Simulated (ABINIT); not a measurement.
Single-point calculation of HfS$_{2}$

HfS$_{2}$ (3 atoms in the cell), computed with Kohn-Sham DFT of a periodic cell, PBE, JTH PAW PBE v2.0, no spin polarisation (ABINIT 10.8.3).

The structure derives from a Materials Project entry. The geometry was changed: uniaxial strain of -4 %.

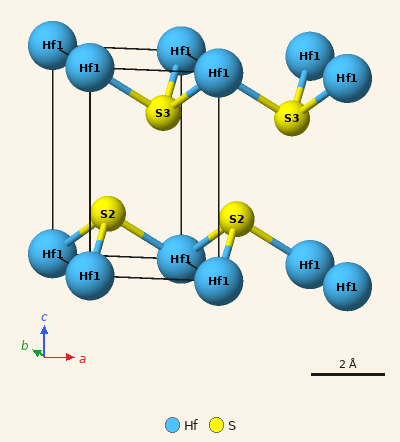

The structure (ball-and-stick view of the cell of the calculation, repeated 2 × 1 × 1, seen slightly off an axis; atoms are numbered from 1 in the order of the input). An atom can appear more than once, as a periodic image.

Input
```
# Pseudopotentials
pp_dirpath "./"
pseudos "Hf.GGA_PBE-JTH.xml, S.GGA_PBE-JTH.xml"

# Structure
acell 3*1.0
rprim
     6.8779684858     0.0000000000     0.0000000000
    -3.4389842429     5.9564954351     0.0000000000
     0.0000000000     0.0000000000    10.9856204149
ntypat 2
znucl 72 16
natom 3
typat 1 2 2
xcart
     0.0000000000     0.0000000000     0.0000000000
    -0.0000000003     3.9709969569     2.5931331784
     3.4389842432     1.9854984782     8.3924872365
chkprim 0
chksymtnons 0
tolsym 1.0e-6

# Plane-wave basis
ecut 544.227725 eV
pawecutdg 40.0
pawxcdev 0

# k points
kptopt 1
ngkpt 8 8 5
nshiftk 1
shiftk 0.0 0.0 0.0

# Exchange and correlation
ixc 11

# Bands and occupations
nband 16
occopt 3
tsmear 0.05 eV

# SCF cycle
nstep 100
tolvrs 1.0e-9

# Output
iomode 3
prtwf 0
prteig 0
prtebands 0
enunit 1
prtden 1
prtvha 1
prtvclmb 1
prtpot 1
```

Machine: 1 thread of Arm Neoverse V2, 24 GiB of memory available, shared host.

Launch command:
```bash
abinit run.abi > log 2>&1
```

Output
```
.Version 10.8.3 of ABINIT
 Symmetries : space group P-3 m 1 (#164); Bravais hP (primitive hexag.)
================================================================================
 Values of the parameters that define the memory need of the present run
     intxc =       0    ionmov =       0      iscf =      17    lmnmax =      18
     lnmax =       6     mgfft =      48  mpssoang =       3    mqgrid =    3128
     natom =       3  nloc_mem =       2    nspden =       1   nspinor =       1
    nsppol =       1      nsym =      12    n1xccc =       1    ntypat =       2
    occopt =       3   xclevel =       2
       mpw =        1934          nfft =       43200          nkpt =          40
 PAW method is used; the additional fine FFT grid is defined by:
   mgfftf=        64    nfftf =    102400
================================================================================
================================================================================

--------------------------------------------------------------------------------
------------- Echo of variables that govern the present computation ------------
--------------------------------------------------------------------------------
 -outvars: echo values of preprocessed input variables --------
            acell      1.0000000000E+00  1.0000000000E+00  1.0000000000E+00 Bohr
              amu      1.78490000E+02  3.20660000E+01
          chkprim           0
      chksymtnons           0
             ecut      2.00000000E+01 Hartree
           enunit           1
              ixc          11
         kptrlatt        8    0    0      0    8    0      0    0    5
          kptrlen      5.49281021E+01
            natom           3
            nband          16
            ngfft          30      30      48
          ngfftdg          40      40      64
             nkpt          40
            nstep         100
             nsym          12
           ntypat           2
           occopt           3
        pawecutdg      4.00000000E+01 Hartree
         pawxcdev           0
        prtebands           0
           prteig           0
           prtpot           1
         prtvclmb           1
           prtvha           1
            prtwf           0
            rprim      6.8779684858E+00  0.0000000000E+00  0.0000000000E+00
                      -3.4389842429E+00  5.9564954351E+00  0.0000000000E+00
                       0.0000000000E+00  0.0000000000E+00  1.0985620415E+01
          spgroup         164
           tolsym      1.00000000E-06
           tolvrs      1.00000000E-09
           tsmear      1.83746611E-03 Hartree
            typat      1  2  2
           useylm           1
           xangst      0.0000000000E+00  0.0000000000E+00  0.0000000000E+00
                      -6.7347316197E-17  2.1013610926E+00  1.3722269819E+00
                       1.8198320888E+00  1.0506805463E+00  4.4411129853E+00
            xcart      0.0000000000E+00  0.0000000000E+00  0.0000000000E+00
                      -1.2726798293E-16  3.9709969567E+00  2.5931331784E+00
                       3.4389842429E+00  1.9854984784E+00  8.3924872365E+00
             xred      0.0000000000E+00  0.0000000000E+00  0.0000000000E+00
                       3.3333333333E-01  6.6666666667E-01  2.3604795000E-01
                       6.6666666667E-01  3.3333333333E-01  7.6395205000E-01
            znucl       72.00000   16.00000

================================================================================

 chkinp: Checking input parameters for consistency.

================================================================================
== DATASET  1 ==================================================================

--- !DatasetInfo
iteration_state: {dtset: 1, }
dimensions: {natom: 3, nkpt: 40, mband: 16, nsppol: 1, nspinor: 1, nspden: 1, mpw: 1934, }
cutoff_energies: {ecut:  20.0, pawecutdg:  40.0, }
electrons: {nelect:   2.40000000E+01, charge:   0.00000000E+00, occopt:   3.00000000E+00, tsmear:   1.83746611E-03, }
meta: {optdriver: 0, ionmov: 0, optcell: 0, iscf: 17, paral_kgb: 0, }
...

 Exchange-correlation functional for the present dataset will be:
  GGA: Perdew-Burke-Ernzerhof functional - ixc=11
  J.P.Perdew, K.Burke, M.Ernzerhof, PRL 77, 3865 (1996)

 Real(R)+Recip(G) space primitive vectors, cartesian coordinates (Bohr,Bohr^-1):
 R(1)=  6.8779685  0.0000000  0.0000000  G(1)=  0.1453918  0.0839420  0.0000000
 R(2)= -3.4389842  5.9564954  0.0000000  G(2)=  0.0000000  0.1678840  0.0000000
 R(3)=  0.0000000  0.0000000 10.9856204  G(3)=  0.0000000  0.0000000  0.0910281
 Unit cell volume ucvol=  4.5006536E+02 bohr^3
 Angles (23,13,12)=  9.00000000E+01  9.00000000E+01  1.20000000E+02 degrees

 Coarse grid specifications (used for wave-functions):

 getcut: wavevector=  0.0000  0.0000  0.0000  ngfft=  30  30  48
         ecut(hartree)=     20.000   => boxcut(ratio)=   2.16822

 Fine grid specifications (used for densities):

 getcut: wavevector=  0.0000  0.0000  0.0000  ngfft=  40  40  64
         ecut(hartree)=     40.000   => boxcut(ratio)=   2.04270

--- Pseudopotential description ------------------------------------------------
- pspini: atom type   1  psp file is ./Hf.GGA_PBE-JTH.xml
 Pseudopotential format is: paw10
 basis_size (lnmax)=  6 (lmn_size= 18), orbitals=   0   0   1   1   2   2
 Spheres core radius: rc_sph= 2.41119446
 Shapefunction is SIN type: shapef(r)=[sin(pi*r/rshp)/(pi*r/rshp)]**2
 Radius for shape functions =  2.41119446
 Compensation charge density is not taken into account in XC energy/potential

- pspini: atom type   2  psp file is ./S.GGA_PBE-JTH.xml
 Pseudopotential format is: paw10
 basis_size (lnmax)=  4 (lmn_size=  8), orbitals=   0   0   1   1
 Spheres core radius: rc_sph= 1.90380259
 Shapefunction is SIN type: shapef(r)=[sin(pi*r/rshp)/(pi*r/rshp)]**2
 Radius for shape functions =  1.40128485
 Compensation charge density is not taken into account in XC energy/potential

   2.38316008E+03                                ecore*ucvol(ha*bohr**3)
--------------------------------------------------------------------------------

================================================================================

--- !BeginCycle
iteration_state: {dtset: 1, }
solver: {iscf: 17, nstep: 100, nline: 4, wfoptalg: 10, }
tolerances: {tolvrs: 1.00E-09, }
...

     iter   Etot(hartree)      deltaE(h)  residm     nres2
 ETOT  1  -70.105121412660    -7.011E+01 2.140E+00 3.907E+00
 ETOT  2  -70.859671981292    -7.546E-01 2.774E-02 1.291E+00
 ETOT  3  -70.854072742368     5.599E-03 1.157E-02 3.004E-01
 ETOT  4  -70.854052802378     1.994E-05 5.720E-03 3.627E-02
 ETOT  5  -70.854212489396    -1.597E-04 4.350E-03 2.273E-03
 ETOT  6  -70.854230058504    -1.757E-05 2.265E-03 4.660E-04
 ETOT  7  -70.854235405644    -5.347E-06 1.913E-03 7.676E-05
 ETOT  8  -70.854236628548    -1.223E-06 2.094E-03 1.781E-05
 ETOT  9  -70.854237096396    -4.678E-07 1.346E-03 1.483E-06
 ETOT 10  -70.854237116076    -1.968E-08 1.088E-03 1.721E-07
 ETOT 11  -70.854237117252    -1.176E-09 5.898E-04 9.265E-09
 ETOT 12  -70.854237117443    -1.901E-10 5.486E-04 1.602E-09
 ETOT 13  -70.854237117446    -3.567E-12 4.081E-04 1.575E-10

 At SCF step   13       nres2   =  1.57E-10 < tolvrs=  1.00E-09 =>converged.

 Cartesian components of stress tensor (hartree/bohr^3)
  sigma(1 1)= -1.48251980E-04  sigma(3 2)=  0.00000000E+00
  sigma(2 2)= -1.48251980E-04  sigma(3 1)=  0.00000000E+00
  sigma(3 3)= -2.41121687E-04  sigma(2 1)=  0.00000000E+00

--- !ResultsGS
iteration_state: {dtset: 1, }
comment   : Summary of ground state results
lattice_vectors:
- [  6.8779685,   0.0000000,   0.0000000, ]
- [ -3.4389842,   5.9564954,   0.0000000, ]
- [  0.0000000,   0.0000000,  10.9856204, ]
lattice_lengths: [   6.87797,    6.87797,   10.98562, ]
lattice_angles: [ 90.000,  90.000, 120.000, ] # degrees, (23, 13, 12)
lattice_volume:   4.5006536E+02
convergence: {deltae: -3.567E-12, res2:  1.575E-10, residm:  4.081E-04, diffor: null, }
etotal    :  -7.08542371E+01
entropy   :   0.00000000E+00
fermie    :   8.00137604E-02
cartesian_stress_tensor: # hartree/bohr^3
- [ -1.48251980E-04,   0.00000000E+00,   0.00000000E+00, ]
- [  0.00000000E+00,  -1.48251980E-04,   0.00000000E+00, ]
- [  0.00000000E+00,   0.00000000E+00,  -2.41121687E-04, ]
pressure_GPa:   5.2725E+00
xred      :
- [  0.0000E+00,   0.0000E+00,   0.0000E+00, Hf]
- [  3.3333E-01,   6.6667E-01,   2.3605E-01,  S]
- [  6.6667E-01,   3.3333E-01,   7.6395E-01,  S]
cartesian_forces: # hartree/bohr
- [  3.91488450E-29,   1.13012981E-28,  -0.00000000E+00, ]
- [ -7.82976900E-29,  -1.80820770E-28,   1.63212936E-02, ]
- [  3.91488450E-29,   6.78077886E-29,  -1.63212936E-02, ]
force_length_stats: {min:   1.19601697E-28, max:   1.63212936E-02, mean:   1.08808624E-02, }
...

 Integrated electronic density in atomic spheres:
 ------------------------------------------------
 Atom  Sphere_radius  Integrated_density
    1        2.41119          9.44139703
    2        1.90380          3.64003761
    3        1.90380          3.64003761

================================================================================

 ----iterations are completed or convergence reached----

 Mean square residual over all n,k,spin=   27.781E-07; max=  40.815E-05
 reduced coordinates (array xred) for    3 atoms
       0.000000000000      0.000000000000      0.000000000000
       0.333333333333      0.666666666667      0.236047949999
       0.666666666667      0.333333333333      0.763952050001
 rms dE/dt=  8.4523E-02; max dE/dt=  1.7930E-01; dE/dt below (all hartree)
    1       0.000000000000      0.000000000000      0.000000000000
    2       0.000000000000      0.000000000000     -0.179299536361
    3       0.000000000000      0.000000000000      0.179299536361

 cartesian coordinates (angstrom) at end:
    1      0.00000000000000     0.00000000000000     0.00000000000000
    2     -0.00000000000000     2.10136109264286     1.37222698191481
    3      1.81983208876259     1.05068054632143     4.44111298533719

 cartesian forces (hartree/bohr) at end:
    1      0.00000000000000     0.00000000000000    -0.00000000000000
    2     -0.00000000000000    -0.00000000000000     0.01632129361744
    3      0.00000000000000     0.00000000000000    -0.01632129361744
 frms,max,avg= 7.6939316E-03 1.6321294E-02   0.000E+00  0.000E+00  0.000E+00 h/b

 cartesian forces (eV/Angstrom) at end:
    1      0.00000000000000     0.00000000000000    -0.00000000000000
    2     -0.00000000000000    -0.00000000000000     0.83927466226627
    3      0.00000000000000     0.00000000000000    -0.83927466226627
 frms,max,avg= 3.9563787E-01 8.3927466E-01   0.000E+00  0.000E+00  0.000E+00 e/A
 length scales=  1.000000000000  1.000000000000  1.000000000000 bohr
              =  0.529177210544  0.529177210544  0.529177210544 angstroms
 Fermi (or HOMO) energy (eV) =   2.17729   Average Vxc (eV)=  -9.78230
 Eigenvalues (   eV  ) for nkpt=  40  k points:
 kpt#   1, nband= 16, wtk=  0.00313, kpt=  0.0000  0.0000  0.0000 (reduced coord)
 -60.44592  -29.12776  -29.00228  -29.00228  -11.72372   -9.83851   -3.19710   -1.55708
  -1.55708    1.37225    1.37225    1.55271    3.45762    3.45762    4.36693    7.26744
 prteigrs : prtvol=0 or 1, do not print more k-points.

--- !EnergyTerms
iteration_state     : {dtset: 1, }
comment             : Components of total free energy in Hartree
kinetic             :  1.42288292898459E+01
hartree             :  1.67548817932812E+01
xc                  : -1.64512572761456E+01
Ewald energy        : -4.78554900849740E+01
psp_core            :  5.29514224756479E+00
local_psp           : -2.71019022360850E+01
PAW spherical_terms : -1.57244397698099E+01
internal            : -7.08542360363227E+01
'-kT*entropy'       : -1.49859627198558E-08
total_energy        : -7.08542360513087E+01
total_energy_eV     : -1.92804198435607E+03
...

--- !EnergyTermsDC
iteration_state     : {dtset: 1, }
comment             : '"Double-counting" decomposition of free energy'
band_energy         : -1.28372772135231E+01
Ewald energy        : -4.78554900849740E+01
psp_core            :  5.29514224756479E+00
xc_dc               : -2.16525435362639E+01
PAW spherical_terms :  6.19593148473618E+00
internal            : -7.08542371024601E+01
'-kT*entropy'       : -1.49859627198558E-08
total_energy_dc     : -7.08542371174461E+01
total_energy_dc_eV  : -1.92804201336715E+03
...

--- !EnergyTermsWithPAWCore
iteration_state     : {dtset: 1, }
comment             : 'Components of total free energy, including PAW core contributions'
Total energy        : -1.58770502156177E+04
Total energy DC     : -1.58770502166839E+04
Total energy (eV)   : -4.32036545864010E+05
Total energy DC (eV): -4.32036545893021E+05
...

 Cartesian components of stress tensor (hartree/bohr^3)
  sigma(1 1)= -1.48251980E-04  sigma(3 2)=  0.00000000E+00
  sigma(2 2)= -1.48251980E-04  sigma(3 1)=  0.00000000E+00
  sigma(3 3)= -2.41121687E-04  sigma(2 1)=  0.00000000E+00

-Cartesian components of stress tensor (GPa)         [Pressure=  5.2725E+00 GPa]
- sigma(1 1)= -4.36172383E+00  sigma(3 2)=  0.00000000E+00
- sigma(2 2)= -4.36172383E+00  sigma(3 1)=  0.00000000E+00
- sigma(3 3)= -7.09404495E+00  sigma(2 1)=  0.00000000E+00

== END DATASET(S) ==============================================================
================================================================================

 -outvars: echo values of variables after computation  --------
            acell      1.0000000000E+00  1.0000000000E+00  1.0000000000E+00 Bohr
           etotal     -7.0854237117E+01
            fcart      3.9148845022E-29  1.1301298106E-28 -0.0000000000E+00
                      -7.8297690044E-29 -1.8082076970E-28  1.6321293617E-02
                       3.9148845022E-29  6.7807788636E-29 -1.6321293617E-02
            rprim      6.8779684858E+00  0.0000000000E+00  0.0000000000E+00
                      -3.4389842429E+00  5.9564954351E+00  0.0000000000E+00
                       0.0000000000E+00  0.0000000000E+00  1.0985620415E+01
           strten     -1.4825197983E-04 -1.4825197971E-04 -2.4112168692E-04
                       0.0000000000E+00  0.0000000000E+00  0.0000000000E+00
           xangst      0.0000000000E+00  0.0000000000E+00  0.0000000000E+00
                      -6.7347316197E-17  2.1013610926E+00  1.3722269819E+00
                       1.8198320888E+00  1.0506805463E+00  4.4411129853E+00
             xred      0.0000000000E+00  0.0000000000E+00  0.0000000000E+00
                       3.3333333333E-01  6.6666666667E-01  2.3604795000E-01
                       6.6666666667E-01  3.3333333333E-01  7.6395205000E-01
 Calculation completed.
```

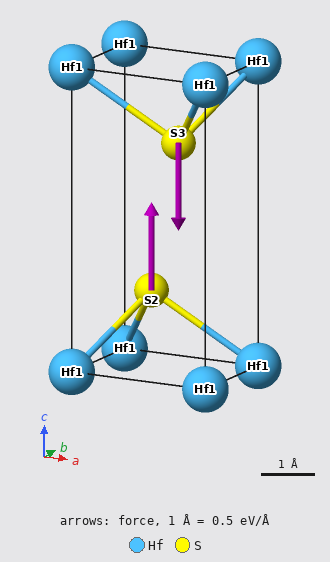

Forces on the atoms as pink arrows (ball-and-stick view of the cell of the calculation, seen slightly off an axis; atoms are numbered from 1 in the order of the input). The largest act on S2, S3 (0.84 eV/Å). The geometry is not a stationary point of this energy.

Summary

| quantity | value |
| --- | --- |
| outcome | converged |
| space group (tolerance 0.01 Å) | P-3m1 (164) |
| electrons treated | 24 |
| free energy | −1928.0420 eV |
| Fermi energy | 2.177 eV |
| gap on the k-point mesh | 1.21 eV |
| pressure | 5.27 GPa |
| largest force (length of the vector) | 0.839 eV/Å |
| wall time | 41 s |
| peak memory | 0.16 GiB |

Notes

Spin–orbit coupling is left out, which matters for Hf. The cell is under a pressure of 5.3 GPa at this level, so it is not at its equilibrium volume.
